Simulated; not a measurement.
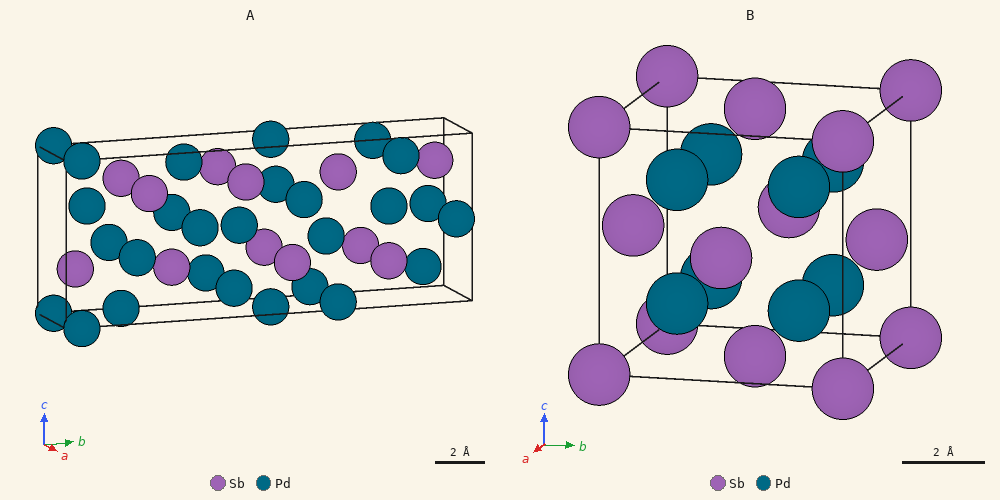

Two structures of SbPd2, each relaxed to rest (conventional cells in solid outline, small ones repeated, not to one scale). Method: DFT PBE, scalar-relativistic, plane waves, PAW, without spin polarisation.

**What are A and B?**

A: 24 atoms a cell on a base-centred orthorhombic lattice, Cmc2_1. B: fluorite (CaF₂ type), Fm-3m.

**Which structure is more stable?**

A is lower, by 98 meV/atom at this level of theory (energies at zero smearing). Volumes: A 18.0, B 20.0 Å³/atom.

One or both may be structure types tried for this composition rather than known phases.

Of two timed runs behind this (PBE cell relaxation), the shorter needed 28 s of wall time and the longer 3.2 min, on 1 to 8 threads of Intel Xeon 6975P-C (Granite Rapids) or Intel Xeon Platinum 8488C (Sapphire Rapids). Shared hosts; development build.
